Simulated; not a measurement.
## Geometry relaxation, with input and output: ZnS

The run: geometry relaxation of ZnS (F-43m, 2 atoms in the cell). Method and program: DFT PBEsol, scalar-relativistic, plane waves, PAW, no spin polarisation.

The structure derives from an entry of the Crystallography Open Database. Figures and captions count atoms from 1; the log counts them from 0 in places.

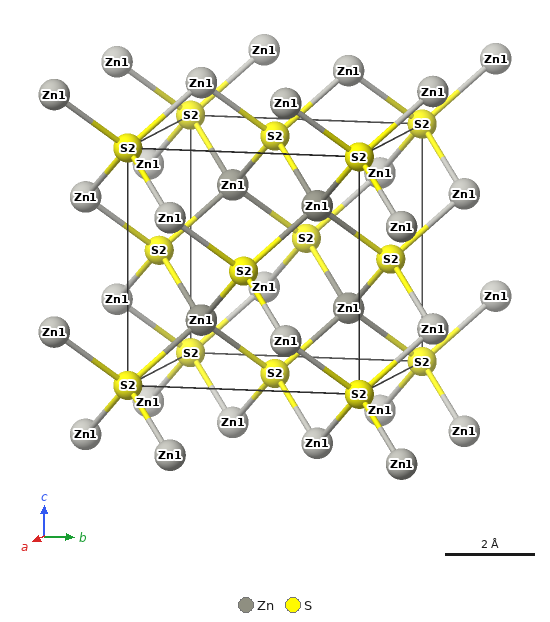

The starting structure (ball-and-stick view of the cell 4 times as large as that of the calculation, set on its symmetry axes, seen slightly off an axis; neighbours outside the cell are drawn fainter; atoms are numbered from 1 in the order of the input). Near neighbours in the crystal (not all of them lie inside the picture): Zn has 4 S at 2.34 Å; S has 4 Zn at 2.34 Å.

### The input
```yaml
crystal:
  lattice:
    - [0.0, 2.702, 2.702]
    - [2.702, 0.0, 2.702]
    - [2.702, 2.702, 0.0]
  atoms:
    - { symbol: Zn, position: [0.25, 0.25, 0.25] }
    - { symbol: S, position: [0.0, 0.0, 0.0] }
basis:
  ecutwfc: 420
kpoints:
  mp_grid: { grid: [10, 10, 10] }
hamiltonian:
  xc: pbesol
scf:
  occupations: { method: gaussian, width: 0.02 }
output:
  forces: true
  stress: true
  eigenvalues: true
  write_density: true
  write_potential: true
  elf: true
  volumetric_format: npy
relax:
  adjacent_minimum: "off"
  f_tol: 0.005
  max_steps: 80
  cell: { stress_tol: 0.05 }
```

Machine: 1 thread of Intel Xeon @ 2.70GHz, 189 GiB of memory available, shared host.

Launched with:
```bash
dft run input.yaml --threads 1 --pin off --max-ram 2560MiB --backend cpu --events-out ev --progress --plain --runs-dir out
```

### What the program printed
```
Engine: dft, x86_64-unknown-linux-gnu
Pseudopotentials: kind: paw
Pseudopotential: Zn, paw, valence charge 12, recommended cutoff 420 eV (normal), Zn.paw
Pseudopotential: S, paw, valence charge 6, recommended cutoff 420 eV (normal), S.paw
Functional definition: PBEsol
  exchange = pbesol_x
  correlation = pbesol_c
Crystal: 2 atoms, lattice volume = 39.454 Å³
Basis set: ecut = 420 eV, 749 PW (Γ), exchange–correlation on 54×54×54 points (8 copies of the dense FFT grid, shifted against one another)
Bands: 13, of which v1, the nominal top of the filled ones, is band 9 counted from 1 (8 counted from 0)
Symmetry: 24 space group operations
Space group: F-43m (ITA 216), of the structure as read, at distance tolerance 3.4e-5 Å
k-points: 47 of 1000 (time reversal used)
Non-local potential: Zn, projectors of the file, l = 0: 2, l = 1: 2, l = 2: 3, l = 3: 1
Non-local potential: S, projectors of the file, l = 0: 2, l = 1: 2, l = 2: 2
PAW form: soft (Blöchl's): semilocal exchange-correlation on the pseudo side does not see the compensation charge
PAW frozen core: Zn, regenerated for the run's functional, and the local potential with it (the file was generated under x = pbe(κ = 0.804, μ = 0.2195149727645171), c = pbe(β = 0.06672455060314922))
PAW frozen core: S, regenerated for the run's functional, and the local potential with it (the file was generated under x = pbe(κ = 0.804, μ = 0.2195149727645171), c = pbe(β = 0.06672455060314922))
PAW one-centre angular grid: Zn, 590 points (default); XC on 64 Gauss nodes
PAW one-centre angular grid: S, 110 points (default); XC on 64 Gauss nodes
Initial density: superposition of atomic densities (neutral atoms: chi_scale 0, normalization atom), corrected by the library's trained network
Initial wavefunctions: pseudopotential atomic-orbital guess
Functional: x = pbesol(κ = 0.804, μ = 0.12345679012345678), c = pbesol(β = 0.046)
SCF iter   1: F=—  HF=-4167.438363 eV  |F-HF|=—  |Δ(HF+E_count)|=         —  Δρ=5.48e-3  dr2=1.43e-2  ethr=1.77e-3  ⟨swp⟩=5.7  Hψ=3703  notcnv=0
preconditioner: auto → none  [insulator: Δε(μ)=1.917 eV  Ē_g=12.093 eV  σ=0.020 eV  W_gap=1.00  n_scr=14 (ndim 8)  ℏωp=25.1 eV  f_vac=0.026  D(μ)=0.00/eV (n_scr^D=0)  ε∞_Penn≈5.3]
SCF iter   2: F=—  HF=-4167.433942 eV  |F-HF|=—  |Δ(HF+E_count)|=   4.42e-3  Δρ=9.02e-4  dr2=1.62e-4  ethr=7.92e-5  ⟨swp⟩=3.0  Hψ=1600  notcnv=0
SCF iter   3: F=—  HF=-4167.433972 eV  |F-HF|=—  |Δ(HF+E_count)|=   2.99e-5  Δρ=7.06e-4  dr2=1.07e-4  ethr=9.00e-7  ⟨swp⟩=2.0  Hψ=976  notcnv=0
SCF iter   4: F=—  HF=-4167.433991 eV  |F-HF|=—  |Δ(HF+E_count)|=   1.91e-5  Δρ=2.80e-4  dr2=2.54e-5  ethr=5.95e-7  ⟨swp⟩=2.0  Hψ=987  notcnv=0
SCF iter   5: F=—  HF=-4167.433970 eV  |F-HF|=—  |Δ(HF+E_count)|=   2.10e-5  Δρ=2.40e-5  dr2=1.10e-7  ethr=1.41e-7  ⟨swp⟩=2.0  Hψ=987  notcnv=0
SCF iter   6: F=-4167.433970 eV  HF=-4167.433970 eV  |F-HF|=1.41e-9  |Δ(HF+E_count)|=   1.32e-7  Δρ=4.95e-6  dr2=5.59e-9  ethr=5.56e-10  ⟨swp⟩=8.8  Hψ=4307  notcnv=0
SCF 1 converged in 6 iterations: F = -4167.433970 eV  dr2 = 5.59e-9
  greatest PAW one-centre occupation: 0.983 electrons in one spin orbital (limit 2), on the Zn atom at site 0 (counted from 0), in its partial waves of l = 2
relax step   1: F+E_penalty+E_count = -4167.43397001 eV  Δ(F+E_penalty+E_count) = +0.000e0 eV  max|allowed force component| = 1.850e-16 eV/Å  Δτ_max = 0.0000 Å  P = -1.973 GPa  Ω = 39.454 Å³  (6 SCF iters, dr2 threshold 1.00e-7 eV, accepted)
Crystal: 2 atoms, lattice volume = 38.854 Å³
Initial density: handed on by an earlier stage of this run
Initial wavefunctions: those handed on with the density
iter 1 solved again at ethr=1.06e-6 eV; its pass at ethr=3.10e-3 eV (dr2=1.92e-4 eV) is discarded
SCF iter   1: F=—  HF=-4167.439571 eV  |F-HF|=—  |Δ(HF+E_count)|=         —  Δρ=7.50e-4  dr2=1.80e-4  ethr=1.06e-6  ⟨swp⟩=2.0  Hψ=4317  notcnv=0
preconditioner: auto → none  [insulator: Δε(μ)=2.039 eV  Ē_g=12.193 eV  σ=0.020 eV  W_gap=1.00  n_scr=14 (ndim 8)  ℏωp=25.3 eV  f_vac=0.017  D(μ)=0.00/eV (n_scr^D=0)  ε∞_Penn≈5.3]
SCF iter   2: F=—  HF=-4167.439530 eV  |F-HF|=—  |Δ(HF+E_count)|=   4.09e-5  Δρ=2.34e-4  dr2=2.39e-5  ethr=9.98e-7  ⟨swp⟩=2.6  Hψ=974  notcnv=0
SCF iter   3: F=—  HF=-4167.439528 eV  |F-HF|=—  |Δ(HF+E_count)|=   1.88e-6  Δρ=2.43e-4  dr2=1.15e-5  ethr=1.33e-7  ⟨swp⟩=2.0  Hψ=987  notcnv=0
SCF iter   4: F=—  HF=-4167.439526 eV  |F-HF|=—  |Δ(HF+E_count)|=   2.14e-6  Δρ=2.18e-5  dr2=1.74e-7  ethr=1.11e-9  ⟨swp⟩=7.3  Hψ=4252  notcnv=0
SCF iter   5: F=-4167.439526 eV  HF=-4167.439526 eV  |F-HF|=4.23e-9  |Δ(HF+E_count)|=   7.68e-8  Δρ=9.75e-6  dr2=2.10e-8  ethr=9.67e-10  ⟨swp⟩=8.9  Hψ=4399  notcnv=0
SCF 2 converged in 5 iterations: F = -4167.439526 eV  dr2 = 2.10e-8
relax step   2: F+E_penalty+E_count = -4167.43952588 eV  Δ(F+E_penalty+E_count) = -5.556e-3 eV  max|allowed force component| = 8.558e-17 eV/Å  Δτ_max = 0.0000 Å  P = -0.862 GPa  Ω = 38.854 Å³  energy of the carried Pulay correction = +2.256e-4 eV  (5 SCF iters, dr2 threshold 2.00e-7 eV, accepted)
Crystal: 2 atoms, lattice volume = 38.402 Å³
iter 1 solved again at ethr=6.76e-7 eV; its pass at ethr=3.10e-3 eV (dr2=1.22e-4 eV) is discarded
SCF iter   1: F=—  HF=-4167.440900 eV  |F-HF|=—  |Δ(HF+E_count)|=         —  Δρ=6.00e-4  dr2=1.13e-4  ethr=6.76e-7  ⟨swp⟩=2.0  Hψ=4321  notcnv=0
preconditioner: auto → none  [insulator: Δε(μ)=2.089 eV  Ē_g=12.251 eV  σ=0.020 eV  W_gap=1.00  n_scr=14 (ndim 8)  ℏωp=25.4 eV  f_vac=0.015  D(μ)=0.00/eV (n_scr^D=0)  ε∞_Penn≈5.3]
SCF iter   2: F=—  HF=-4167.440874 eV  |F-HF|=—  |Δ(HF+E_count)|=   2.62e-5  Δρ=1.81e-4  dr2=1.46e-5  ethr=6.26e-7  ⟨swp⟩=2.6  Hψ=983  notcnv=0
SCF iter   3: F=—  HF=-4167.440872 eV  |F-HF|=—  |Δ(HF+E_count)|=   1.20e-6  Δρ=1.97e-4  dr2=7.48e-6  ethr=8.13e-8  ⟨swp⟩=2.0  Hψ=987  notcnv=0
SCF iter   4: F=—  HF=-4167.440871 eV  |F-HF|=—  |Δ(HF+E_count)|=   1.38e-6  Δρ=1.62e-5  dr2=9.88e-8  ethr=1.11e-9  ⟨swp⟩=7.0  Hψ=4029  notcnv=0
SCF iter   5: F=-4167.440871 eV  HF=-4167.440871 eV  |F-HF|=3.50e-9  |Δ(HF+E_count)|=   2.65e-8  Δρ=7.45e-6  dr2=1.21e-8  ethr=5.49e-10  ⟨swp⟩=8.5  Hψ=4067  notcnv=0
SCF 3 converged in 5 iterations: F = -4167.440871 eV  dr2 = 1.21e-8
relax step   3: F+E_penalty+E_count = -4167.44087103 eV  Δ(F+E_penalty+E_count) = -1.345e-3 eV  max|allowed force component| = 7.401e-17 eV/Å  Δτ_max = 0.0000 Å  P = +0.042 GPa  Ω = 38.402 Å³  energy of the carried Pulay correction = +3.982e-4 eV  (5 SCF iters, dr2 threshold 2.00e-7 eV, accepted)
Initial wavefunctions: pseudopotential atomic-orbital guess (no wavefunctions were taken with the density)
iter 1 solved again at ethr=2.07e-7 eV; its pass at ethr=3.10e-3 eV (dr2=3.73e-5 eV) is discarded
SCF iter   1: F=—  HF=-4167.440480 eV  |F-HF|=—  |Δ(HF+E_count)|=         —  Δρ=4.08e-5  dr2=1.94e-7  ethr=2.07e-7  ⟨swp⟩=3.0  Hψ=5318  notcnv=0
preconditioner: auto → none  [insulator: Δε(μ)=2.088 eV  Ē_g=12.253 eV  σ=0.020 eV  W_gap=1.00  n_scr=14 (ndim 8)  ℏωp=25.4 eV  f_vac=0.017  D(μ)=0.00/eV (n_scr^D=0)  ε∞_Penn≈5.3]
SCF iter   2: F=—  HF=-4167.440475 eV  |F-HF|=—  |Δ(HF+E_count)|=   5.61e-6  Δρ=5.08e-5  dr2=4.67e-7  ethr=1.08e-9  ⟨swp⟩=2.0  Hψ=1014  notcnv=0
SCF iter   3: F=—  HF=-4167.440475 eV  |F-HF|=—  |Δ(HF+E_count)|=   3.81e-8  Δρ=1.49e-5  dr2=6.99e-8  ethr=1.08e-9  ⟨swp⟩=2.0  Hψ=987  notcnv=0
SCF iter   4: F=—  HF=-4167.440475 eV  |F-HF|=—  |Δ(HF+E_count)|=   5.94e-8  Δρ=2.26e-6  dr2=1.19e-9  ethr=3.88e-10  ⟨swp⟩=2.0  Hψ=987  notcnv=0
SCF iter   5: F=—  HF=-4167.440475 eV  |F-HF|=—  |Δ(HF+E_count)|=  3.82e-11  Δρ=6.64e-7  dr2=7.45e-11  ethr=6.63e-12  ⟨swp⟩=3.0  Hψ=1034  notcnv=0
SCF iter   6: F=-4167.440475 eV  HF=-4167.440475 eV  |F-HF|=9.09e-13  |Δ(HF+E_count)|=  3.82e-11  Δρ=5.94e-8  dr2=5.67e-13  ethr=1.00e-12  ⟨swp⟩=5.1  Hψ=2494  notcnv=0
SCF 4 converged in 6 iterations: F = -4167.440475 eV  dr2 = 5.67e-13
relax step   4: F+E_penalty+E_count = -4167.44047460 eV  Δ(F+E_penalty+E_count) = +3.964e-4 eV  max|allowed force component| = 9.252e-17 eV/Å  Δτ_max = 0.0000 Å  P = +0.041 GPa  Ω = 38.402 Å³  stress off target by 4.09e-2 GPa  SCF on the basis re-selected at this cell (its energy is not comparable with the rows above)  (6 SCF iters)
```

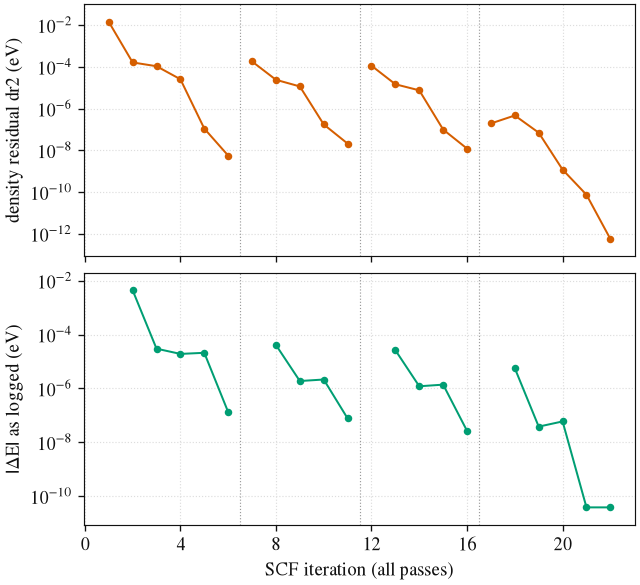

Convergence of the self-consistent field: density residual dr2 and size of the energy change against the SCF iteration. The dotted lines part the SCF passes of the relaxation: geometry steps, rejected trials and re-solves on a re-selected basis. The passes take 6, 5, 5 and 6 iterations.

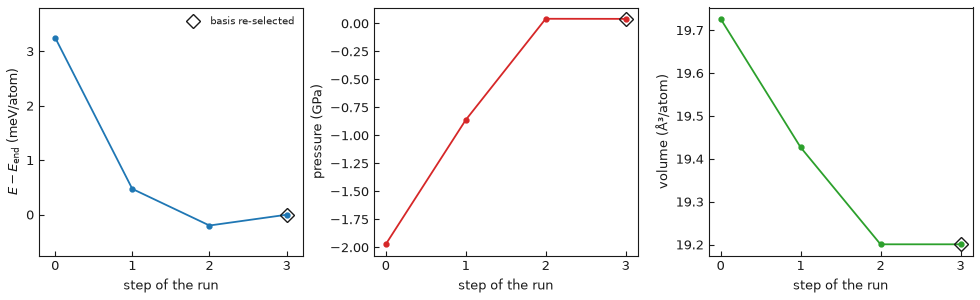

Progress of the relaxation, step by step (the first geometry is step 0 here and step 1 in the log).

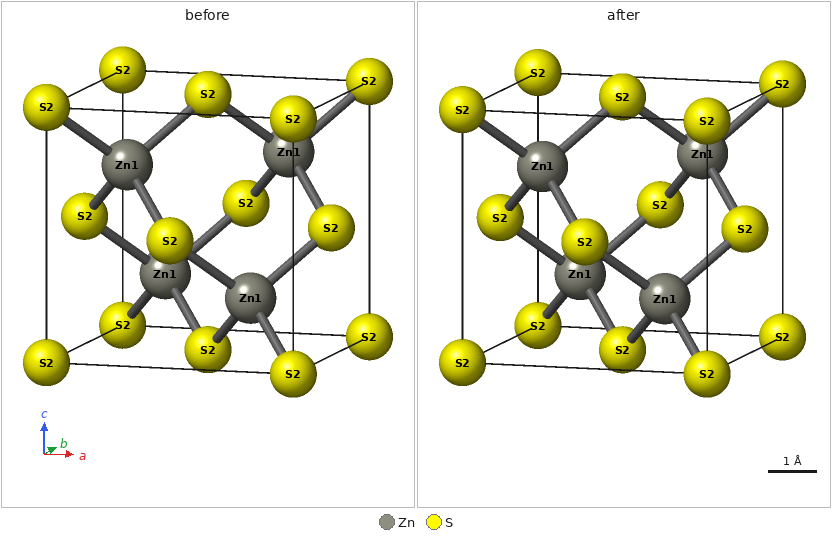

Before (left) and after (right) the relaxation, at one scale (ball-and-stick view of the cell 4 times as large as that of the calculation, set on its symmetry axes, seen slightly off an axis). After 2 geometry steps the energy has fallen by 3.5 meV per atom. All forces vanish by symmetry, so only the cell relaxes. The pressure goes from −1.97 to 0.04 GPa. No atom moves by more than 0.005 Å relative to the cell. The volume changes by −2.7 %, with a = b = c 5.404 → 5.356 Å (−0.9 %). Among the contacts that change: Zn1–S2 2.340 → 2.319 Å. The space group stays F-43m (No. 216). A last SCF at the same geometry on a re-selected plane-wave basis shifts the energy by +0.2 meV per atom. (Atoms are counted from 1 in the order of the input.)

```
basis re-selected at this cell: Δ(F+E_penalty+E_count) = +3.964e-4 eV, ΔP = -0.001 GPa vs the last step (what re-selecting the basis moved, of the pressure what is left beyond the Pulay correction that the steps carried, after the strain that the cell walked since its last selection, with what the two solves' SCF thresholds leave and, on support functions, any second-order correction that the steps lacked; it is no measure of the basis error at this ecutwfc). This SCF's stress stands 4.09e-2 GPa from its target on what of the cell is left free (relax.cell.stress_tol is 5.00e-2 GPa) and its largest allowed force component is 9.25e-17 eV/Å (relax.f_tol is 5.00e-3 eV/Å): within both
SCF converged after 6 iterations
Free energy (F): -4167.440475 eV
Harris-Foulkes:  -4167.440475 eV  (|F-HF|=9.09e-13)
Internal energy: -4167.440475 eV  (E = F + TS)
E sigma→0 (E₀):  -4167.440475 eV
Fermi energy:    7.087341 eV
--- Per-component energies (eV) ---
  E_band       = 7.390495
  E_kinetic    = 238.654002
  E_local      = -2023.995524  (includes V_loc(G=0)·N_el)
  E_nonlocal   = 643.836138
  E_hartree    = 845.061306
  E_xc         = -232.143319
  E_vxc        = -140.353053  (∫ρ·V_xc dr)
  E_paw        = -2374.991502  (= ΣΔE_a)
  E_vpaw       = -400.873307  (= ΣTr[D̂ρ^β])
  E_aug_tail   = -0.000371  (compensation charges beyond the density's cutoff)
  E_ewald      = -1264.720509
  E_core_change = 0.859304  (= ΣΔE_core)
  E_smearing   = -0.000000  (= −TS)
  E_closure    = -0.000000  (closes the sum)
  Σ components = -4167.440475   (vs F -4167.440475, Δ=0.00e0)
--- Forces (eV/Å), atoms counted from 1 ---
  atom   1  Zn    -0.00000000     0.00000000     0.00000000
  atom   2  S      0.00000000    -0.00000000    -0.00000000
  max |Σ_I F_I| component: 4.63e-17 eV/Å
--- Stress (GPa, compression-positive) ---
        0.040946      -0.000000      -0.000000
       -0.000000       0.040946       0.000000
       -0.000000       0.000000       0.040946
  P = ⅓ Tr σ = 0.0409 GPa (0.409 kbar)
--- Band table (eV; the first three rows and the last of 47) ---
  k-point 0: bands = ["-7.3046", "-0.4430", "-0.4430", "-0.4430", "0.0889", "0.0889", "6.0433", "6.0433", "6.0433", "8.1312", "12.2949", "12.2949", "12.2949"]
  k-point 1: bands = ["-7.2242", "-0.4457", "-0.4284", "-0.4284", "0.0874", "0.0874", "5.2192", "5.9395", "5.9395", "8.7579", "12.2106", "12.4725", "12.4725"]
  k-point 2: bands = ["-7.0017", "-0.4348", "-0.3922", "-0.3922", "0.0872", "0.0872", "3.8143", "5.6888", "5.6888", "9.3941", "12.4760", "12.8226", "12.8226"]
  k-point 46: bands = ["-5.9653", "-0.3358", "-0.1381", "-0.0178", "0.0846", "0.5008", "1.2817", "3.1605", "3.2255", "11.1834", "11.7812", "14.3282", "14.4662"]
--- Relaxed structure (3 steps of the walk, 3 accepted, 1 SCFs on fresh bases) ---
  F+E_penalty+E_count = -4167.44047460 eV   max|allowed force component| = 9.252e-17 eV/Å   (the final SCF, on the basis selected at the relaxed cell)
  cell:  # Å, volume = 38.4017 Å³
    - [2.1181620771122995e-33, 2.6777701691038813, 2.6777701691038813]
    - [2.6777701691038813, 2.0891025334871916e-33, 2.6777701691038813]
    - [2.6777701691038813, 2.6777701691038813, 2.8824678820466377e-33]
  atoms:
    - { symbol: Zn, position: [0.25000000000000006, 0.25000000000000006, 0.25000000000000006] }
    - { symbol: S, position: [-1.9155946430572526e-34, 8.464255399555303e-35, 2.0046920683157296e-34] }
```

### Trajectory as extended XYZ (Å, eV, eV/Å), 4 frames, from step=1 to step=4
```
2
Lattice="0.0000 2.7020 2.7020 2.7020 0.0000 2.7020 2.7020 2.7020 0.0000" Properties=species:S:1:pos:R:3:forces:R:3 step=1 energy=-4167.43397 pressure_GPa=-1.97
Zn    1.3510    1.3510    1.3510    0.0000   0.0000   0.0000
S     0.0000    0.0000    0.0000    0.0000   0.0000   0.0000
2
Lattice="0.0000 2.6883 2.6883 2.6883 0.0000 2.6883 2.6883 2.6883 0.0000" Properties=species:S:1:pos:R:3:forces:R:3 step=2 energy=-4167.43953 pressure_GPa=-0.86
Zn    1.3441    1.3441    1.3441    0.0000   0.0000   0.0000
S     0.0000    0.0000    0.0000    0.0000   0.0000   0.0000
2
Lattice="0.0000 2.6778 2.6778 2.6778 0.0000 2.6778 2.6778 2.6778 0.0000" Properties=species:S:1:pos:R:3:forces:R:3 step=3 energy=-4167.44087 pressure_GPa=0.04
Zn    1.3389    1.3389    1.3389    0.0000   0.0000   0.0000
S     0.0000    0.0000    0.0000    0.0000   0.0000   0.0000
2
Lattice="0.0000 2.6778 2.6778 2.6778 0.0000 2.6778 2.6778 2.6778 0.0000" Properties=species:S:1:pos:R:3:forces:R:3 step=4 energy=-4167.44048 pressure_GPa=0.04
Zn    1.3389    1.3389    1.3389    0.0000   0.0000   0.0000
S     0.0000    0.0000    0.0000    0.0000   0.0000   0.0000
```

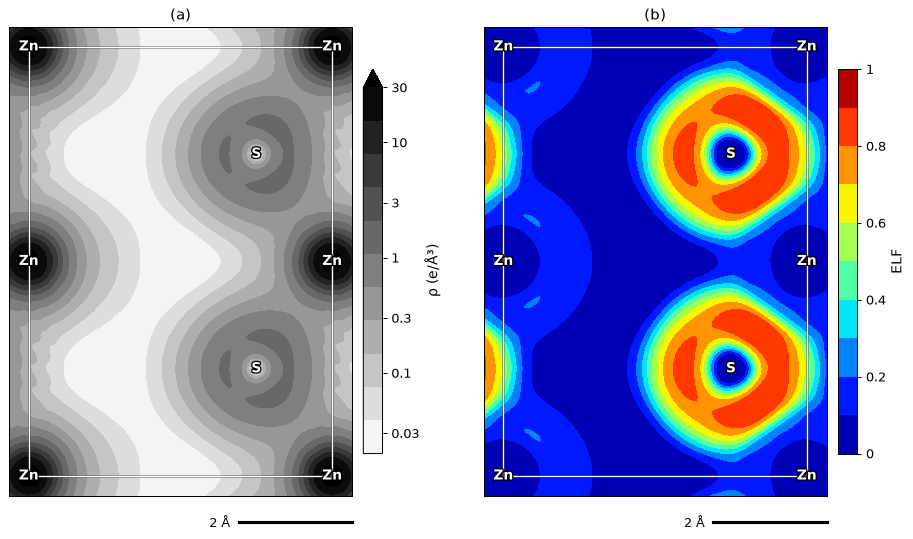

(a) valence charge density (pseudo); (b) ELF on the (011) plane of the conventional cell. Atoms in the plane: Zn and S. Zn–S (2.32 Å): the density is about 0.53 e/Å³ at the midpoint; the ELF is about 0.55 at the midpoint. Away from the nuclei the density in this plane falls to 0.02 e/Å³ at its lowest. The fields are those of the smooth PAW valence density.

### Summary

- outcome: converged
- space group (tolerance 0.01 Å): F-43m (216)
- electrons treated: 18
- free energy: −4167.4405 eV
- Fermi energy: 7.087 eV
- gap on the k-point mesh: 2.09 eV
- pressure: 0.04 GPa
- final volume: 38.40 Å³
- largest force (length of the vector) at the end: under 0.001 eV/Å
- final cell: a = 3.787 Å, b = 3.787 Å, c = 3.787 Å, α = 60.00°, β = 60.00°, γ = 60.00°
- wall time: 15 s
- peak memory: 0.37 GiB
